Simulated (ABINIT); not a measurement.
## Se: rpa calculation (part 1 of 2)

- system: Se (P3₂21, 3 atoms in the cell)
- method: Kohn-Sham DFT of a periodic cell, LDA, HGH LDA, RPA, no spin polarisation (ABINIT 10.8.3)

The structure derives from an entry of the Crystallography Open Database.

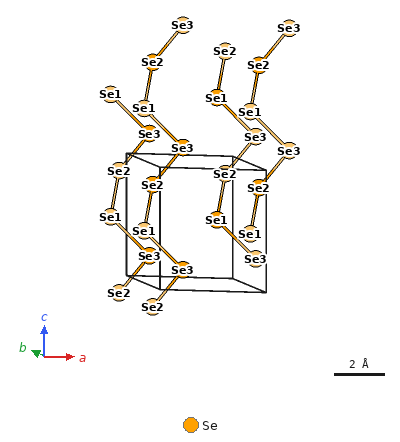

Figure 1. The input geometry (ball-and-stick view of the cell of the calculation, repeated 1 × 1 × 2, seen slightly off an axis; neighbours outside the cell are drawn fainter; atoms are numbered from 1 in the order of the input). An atom can appear more than once, as a periodic image. Near neighbours in the periodic cell (some may lie outside the picture): Se has 2 Se at 2.32 Å.

## Key numbers

| quantity | value |
| --- | --- |
| outcome | converged |
| space group (tolerance 0.01 Å) | P3₂21 (154) |
| electrons treated | 18 |
| gap on the k-point mesh | 1.66 eV |
| hardware | 1 thread of Intel Xeon (Sapphire Rapids), 32 GiB of memory available, shared host |
| wall time | 17 min |
| peak memory | 0.5 GiB |

Points of doubt noted for this run: k mesh coarse for many body; rpa lacks q0 head.

## The input
```
ndtset 3

pp_dirpath "./"
pseudos "Se.hgh"

acell 3*1.0
rprim
     8.2300785262     0.0000000000     0.0000000000
    -4.1150392631     7.1274570788     0.0000000000
     0.0000000000     0.0000000000     9.3531049675
ntypat 1
znucl 34
natom 3
typat 1 1 1
xred
   0.7830000000   0.7830000000            1/2
            0.0   0.2170000000            5/6
   0.2170000000            0.0            1/6

ecut 27.0

kptopt 1
ngkpt 4 4 3
nshiftk 1
shiftk 0.0 0.0 0.0
istwfk *1

ixc 7

occopt 1

nstep 80
diemac 6.0

iomode 3
prteig 0
prtebands 0

nband1 9
tolvrs1 1.0e-12
prtden1 1
prtwf1 0

iscf2 -2
getden2 1
nband2 185
nbdbuf2 16
tolwfr2 1.0e-12
nstep2 120
prtden2 0

optdriver3 3
getwfk3 2
nband3 169
ecuteps3 6.5
ecutwfn3 16.0
inclvkb3 2
gwcalctyp3 1
gwrpacorr3 1
nfreqim3 10
```

Command:
```bash
abinit run.abi > log 2>&1
```

## The program's output
```
.Version 10.8.3 of ABINIT
 DATASET    1 : space group P3_2 2 1 (#154); Bravais hP (primitive hexag.)
================================================================================
 Values of the parameters that define the memory need for DATASET  1.
     intxc =       0    ionmov =       0      iscf =       7    lmnmax =       6
     lnmax =       6     mgfft =      45  mpssoang =       3    mqgrid =    3001
     natom =       3  nloc_mem =       1    nspden =       1   nspinor =       1
    nsppol =       1      nsym =       6    n1xccc =       0    ntypat =       1
    occopt =       1   xclevel =       1
       mpw =        3694          nfft =       72000          nkpt =           9
================================================================================
================================================================================

 DATASET    2 : space group P3_2 2 1 (#154); Bravais hP (primitive hexag.)
================================================================================
 Values of the parameters that define the memory need for DATASET  2.
     intxc =       0    ionmov =       0      iscf =      -2    lmnmax =       6
     lnmax =       6     mgfft =      45  mpssoang =       3    mqgrid =    3001
     natom =       3  nloc_mem =       1    nspden =       1   nspinor =       1
    nsppol =       1      nsym =       6    n1xccc =       0    ntypat =       1
    occopt =       1   xclevel =       1
       mpw =        3694          nfft =       72000          nkpt =           9
================================================================================
================================================================================

 DATASET    3 : space group P3_2 2 1 (#154); Bravais hP (primitive hexag.)
================================================================================
 Values of the parameters that define the memory need for DATASET  3.
     intxc =       0    ionmov =       0      iscf =       7    lmnmax =       6
     lnmax =       6     mgfft =      36  mpssoang =       3    mqgrid =    3001
     natom =       3  nloc_mem =       1    nspden =       1   nspinor =       1
    nsppol =       1      nsym =       6    n1xccc =       0    ntypat =       1
    occopt =       1   xclevel =       1
       mpw =        1697          nfft =       32400          nkpt =           9
================================================================================
================================================================================

--------------------------------------------------------------------------------
------------- Echo of variables that govern the present computation ------------
--------------------------------------------------------------------------------
 -outvars: echo values of preprocessed input variables --------
            acell      1.0000000000E+00  1.0000000000E+00  1.0000000000E+00 Bohr
              amu      7.89600000E+01
           diemac      6.00000000E+00
             ecut1     2.70000000E+01 Hartree
             ecut2     2.70000000E+01 Hartree
             ecut3     1.60000000E+01 Hartree
          ecuteps1     0.00000000E+00 Hartree
          ecuteps2     0.00000000E+00 Hartree
          ecuteps3     6.50000000E+00 Hartree
          ecutwfn1     0.00000000E+00 Hartree
          ecutwfn2     0.00000000E+00 Hartree
          ecutwfn3     1.60000000E+01 Hartree
           getden1          0
           getden2          1
           getden3          0
           getwfk1          0
           getwfk2          0
           getwfk3          2
        gwcalctyp1          0
        gwcalctyp2          0
        gwcalctyp3          1
        gwrpacorr1          0
        gwrpacorr2          0
        gwrpacorr3          1
             iscf1          7
             iscf2         -2
             iscf3          7
              ixc           7
           jdtset        1    2    3
         kptrlatt        4    0    0      0    4    0      0    0    3
          kptrlen      2.80593149E+01
            natom           3
            nband1          9
            nband2        185
            nband3        169
           nbdbuf1          0
           nbdbuf2         16
           nbdbuf3          0
           ndtset           3
          nfreqim1         -1
          nfreqim2         -1
          nfreqim3         10
            ngfft1         40      40      45
            ngfft2         40      40      45
            ngfft3         30      30      36
             nkpt           9
           npweps1          0
           npweps2          0
           npweps3        443
            nstep1         80
            nstep2        120
            nstep3         80
             nsym           6
           ntypat           1
        optdriver1          0
        optdriver2          0
        optdriver3          3
           prtden1          1
           prtden2          0
           prtden3          1
        prtebands           0
           prteig           0
            prtwf1          0
            prtwf2          1
            prtwf3          1
            rprim      8.2300785262E+00  0.0000000000E+00  0.0000000000E+00
                      -4.1150392631E+00  7.1274570788E+00  0.0000000000E+00
                       0.0000000000E+00  0.0000000000E+00  9.3531049675E+00
          spgroup         154
           tolvrs1     1.00000000E-12
           tolvrs2     0.00000000E+00
           tolvrs3     0.00000000E+00
           tolwfr1     0.00000000E+00
           tolwfr2     1.00000000E-12
           tolwfr3     0.00000000E+00
            typat      1  1  1
           xangst      1.7050490538E+00  2.9532315906E+00  2.4747249983E+00
                      -4.7253594468E-01  8.1845626459E-01  4.1245416639E+00
                       9.4507188936E-01  0.0000000000E+00  8.2490833277E-01
            xcart      3.2220757430E+00  5.5807988927E+00  4.6765524838E+00
                      -8.9296352009E-01  1.5466581861E+00  7.7942541396E+00
                       1.7859270402E+00  0.0000000000E+00  1.5588508279E+00
             xred      7.8300000000E-01  7.8300000000E-01  5.0000000000E-01
                       2.9559287468E-17  2.1700000000E-01  8.3333333333E-01
                       2.1700000000E-01  0.0000000000E+00  1.6666666667E-01
            znucl       34.00000

================================================================================

 chkinp: Checking input parameters for consistency, jdtset=   1.

 chkinp: Checking input parameters for consistency, jdtset=   2.

 chkinp: Checking input parameters for consistency, jdtset=   3.

================================================================================
== DATASET  1 ==================================================================

--- !DatasetInfo
iteration_state: {dtset: 1, }
dimensions: {natom: 3, nkpt: 9, mband: 9, nsppol: 1, nspinor: 1, nspden: 1, mpw: 3694, }
cutoff_energies: {ecut:  27.0, pawecutdg:  -1.0, }
electrons: {nelect:   1.80000000E+01, charge:   0.00000000E+00, occopt:   1.00000000E+00, tsmear:   1.00000000E-02, }
meta: {optdriver: 0, ionmov: 0, optcell: 0, iscf: 7, paral_kgb: 0, }
...

 Exchange-correlation functional for the present dataset will be:
  LDA: Perdew-Wang 92 LSD fit to Ceperley-Alder data - ixc=7
  J.P.Perdew and Y.Wang, PRB 45, 13244 (1992)

 Real(R)+Recip(G) space primitive vectors, cartesian coordinates (Bohr,Bohr^-1):
 R(1)=  8.2300785  0.0000000  0.0000000  G(1)=  0.1215055  0.0701512  0.0000000
 R(2)= -4.1150393  7.1274571  0.0000000  G(2)=  0.0000000  0.1403025  0.0000000
 R(3)=  0.0000000  0.0000000  9.3531050  G(3)=  0.0000000  0.0000000  0.1069164
 Unit cell volume ucvol=  5.4864876E+02 bohr^3
 Angles (23,13,12)=  9.00000000E+01  9.00000000E+01  1.20000000E+02 degrees

 getcut: wavevector=  0.0000  0.0000  0.0000  ngfft=  40  40  45
         ecut(hartree)=     27.000   => boxcut(ratio)=   2.01118

--- Pseudopotential description ------------------------------------------------
- pspini: atom type   1  psp file is ./Se.hgh
  34.00000   6.00000     10605                znucl, zion, pspdat
    3    1    2    0      2001   0.00000      pspcod,pspxc,lmax,lloc,mmax,r2well

 pspatm : COMMENT -
  the projectors are not normalized,
  so that the KB energies are not consistent with
  definition in PRB44, 8503 (1991).
  However, this does not influence the results obtained hereafter.

   5.29499105E+02                                ecore*ucvol(ha*bohr**3)
--------------------------------------------------------------------------------

================================================================================

--- !BeginCycle
iteration_state: {dtset: 1, }
solver: {iscf: 7, nstep: 80, nline: 4, wfoptalg: 0, }
tolerances: {tolvrs: 1.00E-12, }
...

     iter   Etot(hartree)      deltaE(h)  residm     vres2
 ETOT  1  -28.470912819407    -2.847E+01 2.459E-02 2.110E+01
 ETOT  2  -28.488777629816    -1.786E-02 1.432E-05 1.614E+00
 ETOT  3  -28.488920133974    -1.425E-04 1.249E-06 3.517E-02
 ETOT  4  -28.488923492814    -3.359E-06 8.603E-08 2.461E-03
 ETOT  5  -28.488923817972    -3.252E-07 9.528E-09 5.718E-05
 ETOT  6  -28.488923827905    -9.933E-09 2.048E-10 5.824E-07
 ETOT  7  -28.488923828009    -1.039E-10 9.382E-12 2.296E-09
 ETOT  8  -28.488923828012    -2.501E-12 1.009E-13 9.520E-11
 ETOT  9  -28.488923828012     7.461E-14 1.511E-14 3.325E-12
 ETOT 10  -28.488923828012    -1.421E-14 1.878E-16 3.743E-14

 At SCF step   10       vres2   =  3.74E-14 < tolvrs=  1.00E-12 =>converged.

 Cartesian components of stress tensor (hartree/bohr^3)
  sigma(1 1)= -8.75828716E-06  sigma(3 2)=  0.00000000E+00
  sigma(2 2)= -8.75828715E-06  sigma(3 1)=  0.00000000E+00
  sigma(3 3)= -6.54472025E-05  sigma(2 1)=  0.00000000E+00

--- !ResultsGS
iteration_state: {dtset: 1, }
comment   : Summary of ground state results
lattice_vectors:
- [  8.2300785,   0.0000000,   0.0000000, ]
- [ -4.1150393,   7.1274571,   0.0000000, ]
- [  0.0000000,   0.0000000,   9.3531050, ]
lattice_lengths: [   8.23008,    8.23008,    9.35310, ]
lattice_angles: [ 90.000,  90.000, 120.000, ] # degrees, (23, 13, 12)
lattice_volume:   5.4864876E+02
convergence: {deltae: -1.421E-14, res2:  3.743E-14, residm:  1.878E-16, diffor: null, }
etotal    :  -2.84889238E+01
entropy   :   0.00000000E+00
fermie    :   1.04770972E-01
cartesian_stress_tensor: # hartree/bohr^3
- [ -8.75828716E-06,   0.00000000E+00,   0.00000000E+00, ]
- [  0.00000000E+00,  -8.75828715E-06,   0.00000000E+00, ]
- [  0.00000000E+00,   0.00000000E+00,  -6.54472025E-05, ]
pressure_GPa:   8.1363E-01
xred      :
- [  7.8300E-01,   7.8300E-01,   5.0000E-01, Se]
- [  2.9559E-17,   2.1700E-01,   8.3333E-01, Se]
- [  2.1700E-01,   0.0000E+00,   1.6667E-01, Se]
cartesian_forces: # hartree/bohr
- [ -8.40387390E-03,  -1.45559366E-02,   3.83850459E-29, ]
- [ -8.40387390E-03,   1.45559366E-02,  -7.67700917E-29, ]
- [  1.68077478E-02,   1.11414572E-19,   3.83850459E-29, ]
force_length_stats: {min:   1.68077478E-02, max:   1.68077478E-02, mean:   1.68077478E-02, }
...

 Integrated electronic density in atomic spheres:
 ------------------------------------------------
 Atom  Sphere_radius  Integrated_density
    1        2.00000          3.23353996
    2        2.00000          3.23353996
    3        2.00000          3.23353996
================================================================================

 ----iterations are completed or convergence reached----

 Mean square residual over all n,k,spin=   10.035E-18; max=  18.783E-17
 reduced coordinates (array xred) for    3 atoms
       0.783000000000      0.783000000000      0.500000000000
       0.000000000000      0.217000000000      0.833333333333
       0.217000000000      0.000000000000      0.166666666667
 rms dE/dt=  7.9864E-02; max dE/dt=  6.9165E-02; dE/dt below (all hartree)
    1       0.069164542159      0.069164542159     -0.000000000000
    2       0.069164542159     -0.138329084319      0.000000000000
    3      -0.138329084319      0.069164542159     -0.000000000000

 cartesian coordinates (angstrom) at end:
    1      1.70504905384609     2.95323159064624     2.47472499831344
    2     -0.47253594468021     0.81845626458523     4.12454166385573
    3      0.94507188936041     0.00000000000000     0.82490833277115

 cartesian forces (hartree/bohr) at end:
    1     -0.00840387390464    -0.01455593658330     0.00000000000000
    2     -0.00840387390464     0.01455593658330    -0.00000000000000
    3      0.01680774780928     0.00000000000000     0.00000000000000
 frms,max,avg= 9.7039577E-03 1.6807748E-02   0.000E+00  0.000E+00  0.000E+00 h/b

 cartesian forces (eV/Angstrom) at end:
    1     -0.43214457127994    -0.74849635367508     0.00000000000000
    2     -0.43214457127994     0.74849635367508    -0.00000000000000
    3      0.86428914255989     0.00000000000000     0.00000000000000
 frms,max,avg= 4.9899757E-01 8.6428914E-01   0.000E+00  0.000E+00  0.000E+00 e/A
 length scales=  1.000000000000  1.000000000000  1.000000000000 bohr
              =  0.529177210544  0.529177210544  0.529177210544 angstroms
 Fermi (or HOMO) energy (hartree) =   0.10477   Average Vxc (hartree)=  -0.32605
 Eigenvalues (hartree) for nkpt=   9  k points:
 kpt#   1, nband=  9, wtk=  0.02083, kpt=  0.0000  0.0000  0.0000 (reduced coord)
  -0.47876   -0.32098   -0.32098   -0.03124   -0.03124   -0.02390    0.03634    0.03634
   0.10218
 prteigrs : prtvol=0 or 1, do not print more k-points.

--- !EnergyTerms
iteration_state     : {dtset: 1, }
comment             : Components of total free energy in Hartree
kinetic             :  9.91236941424322E+00
hartree             :  3.54471300267112E+00
xc                  : -6.11877558140963E+00
Ewald energy        : -2.55837631186560E+01
psp_core            :  9.65096704682394E-01
local_psp           : -1.44670513956800E+01
non_local_psp       :  3.25848714613729E+00
total_energy        : -2.84889238280116E+01
total_energy_eV     : -7.75223110016356E+02
band_energy         : -2.19686343699228E+00
...

 Cartesian components of stress tensor (hartree/bohr^3)
  sigma(1 1)= -8.75828716E-06  sigma(3 2)=  0.00000000E+00
  sigma(2 2)= -8.75828715E-06  sigma(3 1)=  0.00000000E+00
  sigma(3 3)= -6.54472025E-05  sigma(2 1)=  0.00000000E+00

-Cartesian components of stress tensor (GPa)         [Pressure=  8.1363E-01 GPa]
- sigma(1 1)= -2.57677705E-01  sigma(3 2)=  0.00000000E+00
- sigma(2 2)= -2.57677704E-01  sigma(3 1)=  0.00000000E+00
- sigma(3 3)= -1.92552318E+00  sigma(2 1)=  0.00000000E+00

================================================================================
== DATASET  2 ==================================================================

--- !DatasetInfo
iteration_state: {dtset: 2, }
dimensions: {natom: 3, nkpt: 9, mband: 185, nsppol: 1, nspinor: 1, nspden: 1, mpw: 3694, }
cutoff_energies: {ecut:  27.0, pawecutdg:  -1.0, }
electrons: {nelect:   1.80000000E+01, charge:   0.00000000E+00, occopt:   1.00000000E+00, tsmear:   1.00000000E-02, }
meta: {optdriver: 0, ionmov: 0, optcell: 0, iscf: -2, paral_kgb: 0, }
...

 mkfilename : getden/=0, take file _DEN from output of DATASET   1.

 Exchange-correlation functional for the present dataset will be:
  LDA: Perdew-Wang 92 LSD fit to Ceperley-Alder data - ixc=7
  J.P.Perdew and Y.Wang, PRB 45, 13244 (1992)
```
